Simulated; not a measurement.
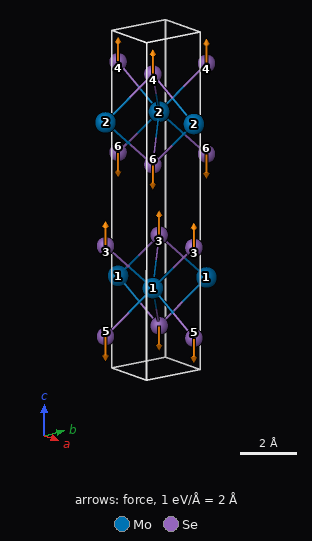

Starting geometry of crystalline MoSe2 (set up in P6_3/mmc) with the computed forces as orange arrows. Style: ball-and-stick. Shown: the cell of the calculation, slightly off an axis.

Case: volume × 0.94, shape and atoms relaxed.

Level of theory: DFT PBE+D3(BJ), scalar-relativistic, plane waves, PAW. Set-up: plane-wave cutoff 420 eV; k-point mesh 12 × 12 × 2; occupations gaussian; smearing width 0.02 eV; no spin polarisation; cell relaxed at fixed volume; force threshold 0.01 eV/Å; at most 30 steps.

**What follows when this structure is relaxed?**

It isn't relaxed: the largest force vector, on Se atoms, is 0.49 eV/Å. The atoms end up moving mostly along the starting forces (cosine between the two patterns 1.00). The largest moves relative to the cell, 0.031 Å, are those of Se3, Se4, Se5 and Se6. Se6 goes along −c. Mo stays in place. The drawn cell changes at constant volume: a 3.224 → 3.235 Å (+0.3 %), b 3.225 → 3.235 Å (+0.3 %), c 12.366 → 12.286 Å (−0.6 %). Some distances before and after: Mo1–Se3 2.493 → 2.511 Å. The space group stays P6_3/mmc (No. 194). Over 2 accepted moves (5 points after the start) the energy falls by 27.6 meV per cell of the calculation. Largest force component: 0.49 eV/Å at the start, 0.0024 eV/Å at the end. The pressure goes from 6.45 to 3.93 GPa. The line search rejected the trial steps at points 1, 3 of the run, counted from 0. At 1 point the geometry stayed and the basis and grid were re-selected for the new cell (energy shift of less than 0.05 meV per cell of the calculation at most each time). Cost: 110 s on 1 thread of Intel(R) Xeon(R) Processor @ 2.70GHz (shared host), peak memory 0.53 GiB.
